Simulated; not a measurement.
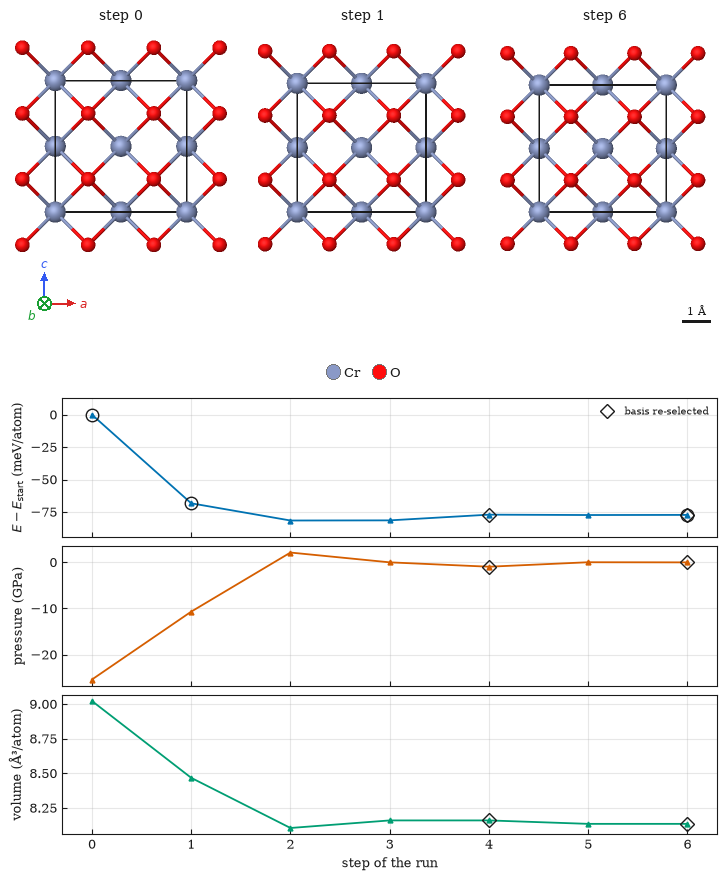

Frames of a relaxation of a crystal of CrO$_{2}$ (set up in Fm-3m), marked on the history of the run. The picture is a ball-and-stick view of the conventional cell (4 times the calculation's cell), seen along the b axis. Lengths and directions refer to the drawn axes.

The run lets cell and atoms move.

Theory: Kohn-Sham DFT of a periodic cell, LDA, built-in PAW.

Input
```yaml
crystal:
  lattice:
    - [0.0, 2.383065, 2.383065]
    - [2.383065, 0.0, 2.383065]
    - [2.383065, 2.383065, 0.0]
  atoms:
    - { symbol: Cr, position: [0.0, 0.0, 0.0], spin: 3.0 }
    - { symbol: O, position: [0.25, 0.25, 0.25] }
    - { symbol: O, position: [0.75, 0.75, 0.75] }
hamiltonian:
  xc: lda
  pseudopotentials: { kind: paw }
magnetization:
  spin_polarized: true
kpoints:
  mp_grid: { grid: [7, 7, 7] }
scf:
  occupations: { method: fermi_dirac, width: 0.05 }
output:
  forces: true
  stress: true
  eigenvalues: true
  write_density: true
  write_potential: true
  elf: true
  volumetric_format: npy
relax:
  f_tol: 0.01
  max_steps: 40
  cell: { stress_tol: 0.05 }
```

Launched with:
```bash
dft run input.yaml --threads 2 --pin off --max-ram 5632MiB --backend cpu --events-out ev --progress --plain --runs-dir out
```

Question: Describe the path.

Answer: No atom moves by more than 0.005 Å relative to the cell. Cell: a = b = c 4.766 → 4.604 Å (−3.4 %). Volume −9.8 %. Some distances before and after: Cr–O 2.064 → 1.994 Å. The space group stays Fm-3m (No. 225). After 4 accepted moves (6 points after the start) the energy has fallen by 77.3 meV per atom. All forces vanish by symmetry, so only the cell relaxes. Pressure: −25.39 GPa at the start and −0.02 GPa at the end. At 2 points the geometry stayed and the basis and grid were re-selected for the new cell (energy shift of 4.4 meV per atom at most each time). Energy changes below include the shifts from bases selected anew. From step 0 to 1: volume −6.1 %, energy −68.3 meV per atom. From step 1 to 6: volume −3.9 %, energy −9.0 meV per atom.

The LDA cell relaxation behind this (3 atoms in its input) took 5.6 s on 2 threads of Arm Neoverse V2, with a peak memory of 0.29 GiB. The host was shared, so the time is rough. The program was a development build.
